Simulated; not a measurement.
**Geometry relaxation of Ta₃N₅ (part 1 of 3)**

The run: geometry relaxation of Ta₃N₅ (Cmcm, 16 atoms in the cell). Method and program: DFT r2SCAN, scalar-relativistic, plane waves, PAW, no spin polarisation.

The structure derives from an entry of the Crystallography Open Database.

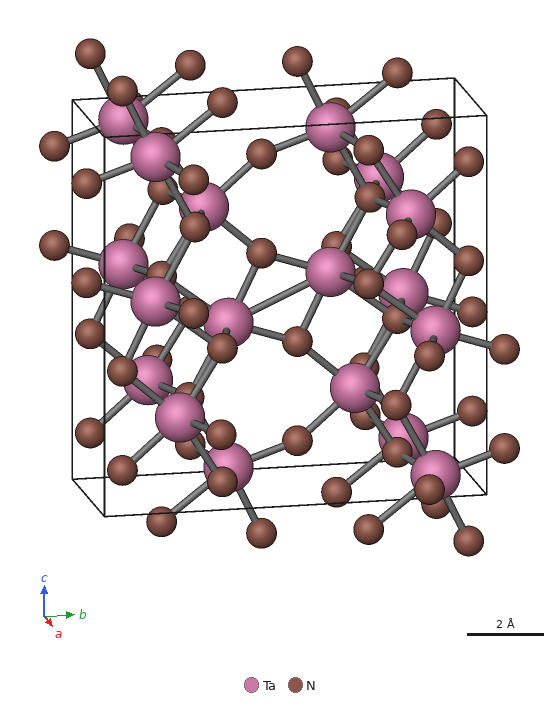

Figure 1. The starting structure (ball-and-stick view of the cell 2 times as large as that of the calculation, set on its symmetry axes, seen slightly off an axis; bonded neighbours outside the cell are drawn too).

**Results in brief**

- outcome: converged
- space group (tolerance 0.01 Å): Cmcm (63)
- electrons treated: 128
- free energy: −63534.4120 eV
- Fermi energy: 12.479 eV
- gap on the k-point mesh: 1.61 eV
- pressure: 0.00 GPa
- final volume: 204.56 Å³
- largest force (length of the vector) at the end: 0.002 eV/Å
- final cell: a = 5.484 Å, b = 5.484 Å, c = 10.296 Å, α = 90.00°, β = 90.00°, γ = 138.65°
- hardware: 4 threads of Arm Neoverse V2, 24 GiB of memory available, shared host
- wall time: 4.4 min (CPU time 17 min)
- peak memory: 1.9 GiB

**Remarks**

Spin–orbit coupling is left out, which matters for Ta.

**Input file**
```yaml
crystal:
  lattice:
    - [1.9507604464, -5.152703262, 0.0]
    - [1.9507604464, 5.152703262, 0.0]
    - [0.0, 0.0, 10.339209931]
  atoms:
    - { symbol: Ta, position: [0.8022670984, 0.1977329016, 0.25] }
    - { symbol: Ta, position: [0.1977329016, 0.8022670984, 0.75] }
    - { symbol: Ta, position: [0.8666023275, 0.1333976725, 0.5594698473] }
    - { symbol: Ta, position: [0.1333976725, 0.8666023275, 0.0594698473] }
    - { symbol: Ta, position: [0.1333976725, 0.8666023275, 0.4405301527] }
    - { symbol: Ta, position: [0.8666023275, 0.1333976725, 0.9405301527] }
    - { symbol: "N", position: [0.2367269657, 0.7632730343, 0.25] }
    - { symbol: "N", position: [0.7632730343, 0.2367269657, 0.75] }
    - { symbol: "N", position: [0.9530817065, 0.0469182935, 0.1192750761] }
    - { symbol: "N", position: [0.0469182935, 0.9530817065, 0.6192750761] }
    - { symbol: "N", position: [0.0469182935, 0.9530817065, 0.8807249239] }
    - { symbol: "N", position: [0.9530817065, 0.0469182935, 0.3807249239] }
    - { symbol: "N", position: [0.6914231449, 0.3085768551, 0.073901603] }
    - { symbol: "N", position: [0.3085768551, 0.6914231449, 0.573901603] }
    - { symbol: "N", position: [0.3085768551, 0.6914231449, 0.926098397] }
    - { symbol: "N", position: [0.6914231449, 0.3085768551, 0.426098397] }
basis:
  ecutwfc: 500
kpoints:
  mp_grid: { grid: [8, 8, 4] }
hamiltonian:
  xc: r2scan
scf:
  occupations: { method: gaussian, width: 0.02 }
output:
  forces: true
  stress: true
  eigenvalues: true
  write_density: true
  write_potential: true
  elf: true
  volumetric_format: npy
relax:
  adjacent_minimum: "off"
  f_tol: 0.005
  max_steps: 50
  cell: { stress_tol: 0.05 }
```

Run as:
```bash
dft run input.yaml --threads 4 --pin off --max-ram 10240MiB --backend cpu --events-out ev --progress --plain --runs-dir out
```

**The program's output**
```
Engine: dft, aarch64-unknown-linux-gnu
Pseudopotentials: kind: paw
Pseudopotential: Ta, paw, valence charge 13, recommended cutoff 500 eV (meta_gga), Ta.paw
Pseudopotential: N, paw, valence charge 5, recommended cutoff 500 eV (meta_gga), N.paw
Functional definition: r2SCAN
  parameter k0 = 0.174
  parameter k1 = 0.065
  parameter a1 = 4.9479
  exchange = r2scan_x(k0 = k0, k1 = k1, a1 = a1)
  correlation = r2scan_c
Crystal: 16 atoms, lattice volume = 207.853 Å³
Basis set: ecut = 500 eV, 5293 PW (Γ), exchange–correlation on 180×180×320 points (64 copies of the dense FFT grid, shifted against one another)
Bands: 80, of which v1, the nominal top of the filled ones, is band 64 counted from 1 (63 counted from 0)
Symmetry: 8 space group operations
Space group: Cmcm (ITA 63), of the structure as read, at distance tolerance 5.9e-5 Å
k-points: 63 of 256
Non-local potential: Ta, projectors of the file, l = 0: 3, l = 1: 2, l = 2: 2, l = 3: 1
Non-local potential: N, projectors of the file, l = 0: 2, l = 1: 2, l = 2: 1
PAW form: soft (Blöchl's): semilocal exchange-correlation on the pseudo side does not see the compensation charge
PAW frozen core: Ta, regenerated for the run's functional (the file was generated under x = pbe(κ = 0.804, μ = 0.2195149727645171), c = pbe(β = 0.06672455060314922))
PAW frozen core: N, regenerated for the run's functional (the file was generated under x = pbe(κ = 0.804, μ = 0.2195149727645171), c = pbe(β = 0.06672455060314922))
PAW one-centre angular grid: Ta, 590 points (default); XC on 160 Gauss nodes
PAW one-centre angular grid: N, 302 points (default); XC on 160 Gauss nodes
Initial density: superposition of atomic densities (neutral atoms: chi_scale 0, normalization atom), corrected by the library's trained network
Initial wavefunctions: pseudopotential atomic-orbital guess
Functional: x = r2scan, c = r2scan; τ floored in thin density (d = 2e-4 eV/Å³)
SCF iter   1: F=—  HF=-63534.148177 eV  |F-HF|=—  |Δ(HF+E_count)|=         —  Δρ=1.25e-2  dr2=3.51e-1  dr2_τ=1.39e0  ethr=1.77e-3  ⟨swp⟩=7.3  Hψ=19225  notcnv=0  defer=154
preconditioner: auto → Resta (q_TF=auto, 2.517 Å⁻¹)  ε∞=6.4  [insulator: Δε(μ)=1.720 eV  Ē_g=9.939 eV  σ=0.020 eV  W_gap=1.00  n_scr=68 (ndim 8)  ℏωp=23.0 eV  f_vac=0.064  D(μ)=0.00/eV (n_scr^D=0)  ε∞_Penn≈6.4]
SCF iter   2: F=—  HF=-63534.356549 eV  |F-HF|=—  |Δ(HF+E_count)|=   2.08e-1  Δρ=6.66e-3  dr2=4.60e-2  dr2_τ=1.32e-2  ethr=2.75e-4  ⟨swp⟩=2.4  Hψ=8725  notcnv=0  defer=619
SCF iter   3: F=—  HF=-63534.360756 eV  |F-HF|=—  |Δ(HF+E_count)|=   4.21e-3  Δρ=2.52e-3  dr2=8.20e-3  dr2_τ=9.94e-4  ethr=3.60e-5  ⟨swp⟩=3.0  Hψ=7668  notcnv=0  defer=619
SCF iter   4: F=—  HF=-63534.361739 eV  |F-HF|=—  |Δ(HF+E_count)|=   9.83e-4  Δρ=5.12e-4  dr2=4.91e-4  dr2_τ=1.22e-4  ethr=6.40e-6  ⟨swp⟩=2.0  Hψ=6419  notcnv=0  defer=619
SCF iter   5: F=—  HF=-63534.361766 eV  |F-HF|=—  |Δ(HF+E_count)|=   2.79e-5  Δρ=1.81e-4  dr2=8.97e-5  dr2_τ=7.03e-6  ethr=3.84e-7  ⟨swp⟩=2.0  Hψ=6941  notcnv=0  defer=619
SCF iter   6: F=—  HF=-63534.361841 eV  |F-HF|=—  |Δ(HF+E_count)|=   7.50e-5  Δρ=5.80e-5  dr2=1.08e-5  dr2_τ=7.70e-7  ethr=7.01e-8  ⟨swp⟩=2.0  Hψ=6288  notcnv=0  defer=619
SCF iter   7: F=—  HF=-63534.361844 eV  |F-HF|=—  |Δ(HF+E_count)|=   2.74e-6  Δρ=1.65e-5  dr2=9.11e-7  dr2_τ=9.71e-8  ethr=8.42e-9  ⟨swp⟩=2.0  Hψ=6673  notcnv=0  defer=619
SCF iter   8: F=—  HF=-63534.361844 eV  |F-HF|=—  |Δ(HF+E_count)|=   2.91e-7  Δρ=5.78e-6  dr2=1.02e-7  dr2_τ=1.30e-8  ethr=7.12e-10  ⟨swp⟩=2.0  Hψ=6881  notcnv=0  defer=619
SCF iter   9: F=-63534.361844 eV  HF=-63534.361844 eV  |F-HF|=1.48e-8  |Δ(HF+E_count)|=   3.07e-8  Δρ=3.38e-6  dr2=2.68e-8  dr2_τ=3.59e-9  ethr=7.81e-11  ⟨swp⟩=17.5  Hψ=37873  notcnv=0
SCF 1 converged in 9 iterations: F = -63534.361844 eV  dr2 = 2.68e-8
  greatest PAW one-centre occupation: 0.998 electrons in one spin orbital (limit 2), on the Ta atom at site 5 (counted from 0), in its partial waves of l = 0
relax step   1: F+E_penalty+E_count = -63534.36184443 eV  Δ(F+E_penalty+E_count) = +0.000e0 eV  max|allowed force component| = 1.998e-1 eV/Å  Δτ_max = 0.0000 Å  P = -4.383 GPa  Ω = 207.853 Å³  (9 SCF iters, dr2 threshold 1.00e-7 eV, accepted)
Crystal: 16 atoms, lattice volume = 203.593 Å³
Basis set: ecut = 500 eV, 5117 PW (Γ), exchange–correlation on 180×180×320 points (64 copies of the dense FFT grid, shifted against one another)
Initial density: handed on by an earlier stage of this run
Initial wavefunctions: those handed on with the density
iter 1 solved again at ethr=2.59e-5 eV; its pass at ethr=3.10e-3 eV (dr2=3.32e-2 eV) is discarded
SCF iter   1: F=—  HF=-63534.361299 eV  |F-HF|=—  |Δ(HF+E_count)|=         —  Δρ=4.09e-3  dr2=3.67e-2  dr2_τ=7.71e-2  ethr=2.59e-5  ⟨swp⟩=4.1  Hψ=22215  notcnv=0  defer=11
preconditioner: auto → Resta (q_TF=auto, 2.525 Å⁻¹)  ε∞=6.4  [insulator: Δε(μ)=1.616 eV  Ē_g=9.980 eV  σ=0.020 eV  W_gap=1.00  n_scr=56 (ndim 8)  ℏωp=23.3 eV  f_vac=0.058  D(μ)=0.00/eV (n_scr^D=0)  ε∞_Penn≈6.4]
SCF iter   2: F=—  HF=-63534.409942 eV  |F-HF|=—  |Δ(HF+E_count)|=   4.86e-2  Δρ=1.66e-3  dr2=7.76e-3  dr2_τ=6.38e-4  ethr=2.59e-5  ⟨swp⟩=2.1  Hψ=8573  notcnv=0
SCF iter   3: F=—  HF=-63534.408797 eV  |F-HF|=—  |Δ(HF+E_count)|=   1.15e-3  Δρ=5.45e-4  dr2=1.09e-3  dr2_τ=5.53e-5  ethr=6.06e-6  ⟨swp⟩=2.0  Hψ=7161  notcnv=0
SCF iter   4: F=—  HF=-63534.408728 eV  |F-HF|=—  |Δ(HF+E_count)|=   6.89e-5  Δρ=3.10e-4  dr2=2.80e-4  dr2_τ=3.83e-5  ethr=8.49e-7  ⟨swp⟩=2.0  Hψ=7430  notcnv=0
SCF iter   5: F=—  HF=-63534.408689 eV  |F-HF|=—  |Δ(HF+E_count)|=   3.93e-5  Δρ=1.06e-4  dr2=2.85e-5  dr2_τ=2.10e-6  ethr=2.19e-7  ⟨swp⟩=2.0  Hψ=7546  notcnv=0
SCF iter   6: F=—  HF=-63534.408696 eV  |F-HF|=—  |Δ(HF+E_count)|=   6.94e-6  Δρ=5.50e-5  dr2=8.00e-6  dr2_τ=8.08e-7  ethr=2.23e-8  ⟨swp⟩=2.0  Hψ=7305  notcnv=0
SCF iter   7: F=-63534.408696 eV  HF=-63534.408695 eV  |F-HF|=1.76e-7  |Δ(HF+E_count)|=   5.28e-7  Δρ=1.29e-5  dr2=3.22e-7  dr2_τ=2.33e-8  ethr=1.25e-9  ⟨swp⟩=15.7  Hψ=47122  notcnv=0
the search or the solves at the SCF's close seem to have found levels that the self-consistency loop had missed (the run counts 1). By its estimate they hold under 1e-12 electrons; where the run keeps them, the occupations were computed again with them
SCF 2 converged in 7 iterations: F = -63534.408696 eV  dr2 = 3.22e-7
relax step   2: F+E_penalty+E_count = -63534.40869563 eV  Δ(F+E_penalty+E_count) = -4.685e-2 eV  max|allowed force component| = 6.063e-2 eV/Å  Δτ_max = 0.0079 Å  P = +1.312 GPa  Ω = 203.593 Å³  energy of the carried Pulay correction = +1.619e-3 eV  (7 SCF iters, dr2 threshold 1.60e-6 eV, accepted)
Crystal: 16 atoms, lattice volume = 204.581 Å³
Basis set: ecut = 500 eV, 5121 PW (Γ), exchange–correlation on 180×180×320 points (64 copies of the dense FFT grid, shifted against one another)
iter 1 solved again at ethr=1.44e-6 eV; its pass at ethr=3.10e-3 eV (dr2=1.85e-3 eV) is discarded
SCF iter   1: F=—  HF=-63534.409797 eV  |F-HF|=—  |Δ(HF+E_count)|=         —  Δρ=9.34e-4  dr2=1.77e-3  dr2_τ=6.00e-3  ethr=1.44e-6  ⟨swp⟩=3.2  Hψ=19051  notcnv=0
preconditioner: auto → Resta (q_TF=auto, 2.523 Å⁻¹)  ε∞=6.5  [insulator: Δε(μ)=1.603 eV  Ē_g=9.922 eV  σ=0.020 eV  W_gap=1.00  n_scr=56 (ndim 8)  ℏωp=23.2 eV  f_vac=0.062  D(μ)=0.00/eV (n_scr^D=0)  ε∞_Penn≈6.5]
SCF iter   2: F=—  HF=-63534.413006 eV  |F-HF|=—  |Δ(HF+E_count)|=   3.21e-3  Δρ=4.22e-4  dr2=4.06e-4  dr2_τ=2.92e-5  ethr=1.39e-6  ⟨swp⟩=2.0  Hψ=7813  notcnv=0
SCF iter   3: F=—  HF=-63534.413005 eV  |F-HF|=—  |Δ(HF+E_count)|=   1.25e-6  Δρ=1.29e-4  dr2=4.78e-5  dr2_τ=3.11e-6  ethr=3.17e-7  ⟨swp⟩=2.0  Hψ=7160  notcnv=0
SCF iter   4: F=—  HF=-63534.413005 eV  |F-HF|=—  |Δ(HF+E_count)|=   2.81e-7  Δρ=1.01e-4  dr2=2.64e-5  dr2_τ=4.07e-6  ethr=3.74e-8  ⟨swp⟩=2.0  Hψ=7560  notcnv=0
SCF iter   5: F=-63534.413000 eV  HF=-63534.413000 eV  |F-HF|=1.45e-7  |Δ(HF+E_count)|=   4.77e-6  Δρ=2.35e-5  dr2=1.53e-6  dr2_τ=7.81e-8  ethr=1.25e-9  ⟨swp⟩=17.9  Hψ=50977  notcnv=0
SCF 3 converged in 5 iterations: F = -63534.413000 eV  dr2 = 1.53e-6
relax step   3: F+E_penalty+E_count = -63534.41300043 eV  Δ(F+E_penalty+E_count) = -4.305e-3 eV  max|allowed force component| = 1.916e-2 eV/Å  Δτ_max = 0.0031 Å  P = -0.025 GPa  Ω = 204.581 Å³  energy of the carried Pulay correction = +1.240e-3 eV  (5 SCF iters, dr2 threshold 1.60e-6 eV, accepted)
Crystal: 16 atoms, lattice volume = 204.539 Å³
Basis set: ecut = 500 eV, 5125 PW (Γ), exchange–correlation on 180×180×320 points (64 copies of the dense FFT grid, shifted against one another)
iter 1 solved again at ethr=3.99e-7 eV; its pass at ethr=3.10e-3 eV (dr2=5.11e-4 eV) is discarded
SCF iter   1: F=—  HF=-63534.412009 eV  |F-HF|=—  |Δ(HF+E_count)|=         —  Δρ=5.79e-4  dr2=5.43e-4  dr2_τ=4.10e-3  ethr=3.99e-7  ⟨swp⟩=3.4  Hψ=19670  notcnv=0  defer=5
preconditioner: auto → Resta (q_TF=auto, 2.523 Å⁻¹)  ε∞=6.5  [insulator: Δε(μ)=1.611 eV  Ē_g=9.928 eV  σ=0.020 eV  W_gap=1.00  n_scr=56 (ndim 8)  ℏωp=23.2 eV  f_vac=0.061  D(μ)=0.00/eV (n_scr^D=0)  ε∞_Penn≈6.5]
SCF iter   2: F=—  HF=-63534.412913 eV  |F-HF|=—  |Δ(HF+E_count)|=   9.05e-4  Δρ=3.31e-4  dr2=1.55e-4  dr2_τ=6.55e-6  ethr=3.99e-7  ⟨swp⟩=2.0  Hψ=8387  notcnv=0
SCF iter   3: F=—  HF=-63534.412889 eV  |F-HF|=—  |Δ(HF+E_count)|=   2.43e-5  Δρ=6.06e-5  dr2=6.11e-6  dr2_τ=1.98e-6  ethr=1.21e-7  ⟨swp⟩=2.0  Hψ=7496  notcnv=0
SCF iter   4: F=—  HF=-63534.412932 eV  |F-HF|=—  |Δ(HF+E_count)|=   4.25e-5  Δρ=2.61e-5  dr2=9.02e-7  dr2_τ=8.46e-8  ethr=4.77e-9  ⟨swp⟩=2.2  Hψ=7989  notcnv=0
SCF iter   5: F=—  HF=-63534.412932 eV  |F-HF|=—  |Δ(HF+E_count)|=   4.71e-7  Δρ=1.24e-5  dr2=3.36e-7  dr2_τ=5.91e-8  ethr=7.05e-10  ⟨swp⟩=2.0  Hψ=7952  notcnv=0
SCF iter   6: F=-63534.412932 eV  HF=-63534.412932 eV  |F-HF|=1.29e-9  |Δ(HF+E_count)|=   1.97e-8  Δρ=2.43e-6  dr2=1.28e-8  dr2_τ=1.24e-9  ethr=9.18e-11  ⟨swp⟩=14.9  Hψ=43238  notcnv=0
SCF 4 converged in 6 iterations: F = -63534.412932 eV  dr2 = 1.28e-8
relax step   4: F+E_penalty+E_count = -63534.41293206 eV  Δ(F+E_penalty+E_count) = +6.837e-5 eV  max|allowed force component| = 2.908e-2 eV/Å  Δτ_max = 0.0030 Å  P = +0.011 GPa  Ω = 204.539 Å³  energy of the carried Pulay correction = +1.256e-3 eV  (6 SCF iters, dr2 threshold 1.18e-7 eV, rejected (line search))
Crystal: 16 atoms, lattice volume = 204.560 Å³
iter 1 solved again at ethr=1.67e-7 eV; its pass at ethr=3.10e-3 eV (dr2=2.14e-4 eV) is discarded
```
